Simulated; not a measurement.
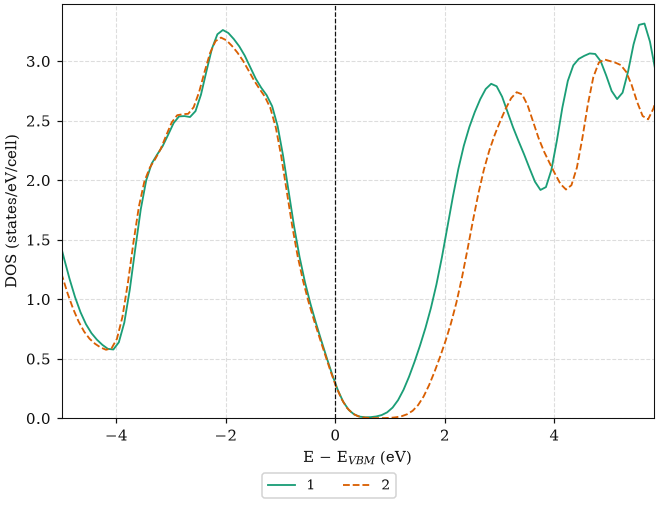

Total densities of states of AlGaAs$_{2}$, space group R3m, 4 atoms in the primitive cell (a = 4.011 Å, c = 19.638 Å (hexagonal axes)), by two methods on the same cell. The DOS curves are built from the levels of the k mesh with Gaussians 0.55 eV wide, which also blur the band edges; ripples of that width can come from the mesh. Each is counted from its own valence-band top.

Question: Which curve is which? The methods: PBEsol, r2SCAN.

Answer: 1 is PBEsol; 2 is r2SCAN. PBEsol gives a gap of 0.81 eV and r2SCAN gives a gap of 1.34 eV.

Settings. PBEsol: built-in PAW, no spin polarisation, no spin-orbit coupling, 8×8×8 k mesh, 420 eV cutoff, Fermi-Dirac smearing of 0.05 eV. r2SCAN: built-in PAW, no spin polarisation, no spin-orbit coupling, 8×8×8 k mesh, 500 eV cutoff, Fermi-Dirac smearing of 0.05 eV.

Gaps are the smallest over all k points computed. Spin-orbit coupling is left out, which matters for As. The PAW data sets were made with another functional. LDA, GGA and most meta-GGA functionals understate gaps. The cell comes from a database of computed structures, and whether it is the stable form of this composition wasn't checked.

Wall times with 4 atoms in the input: r2SCAN band structure, 23 s on 2 threads of Intel Xeon 6975P-C (Granite Rapids); PBEsol band structure, 44 s on one thread of Intel Xeon at 2.3 GHz. This isn't a like-for-like benchmark. The hosts were shared with other jobs. The program was a development build.
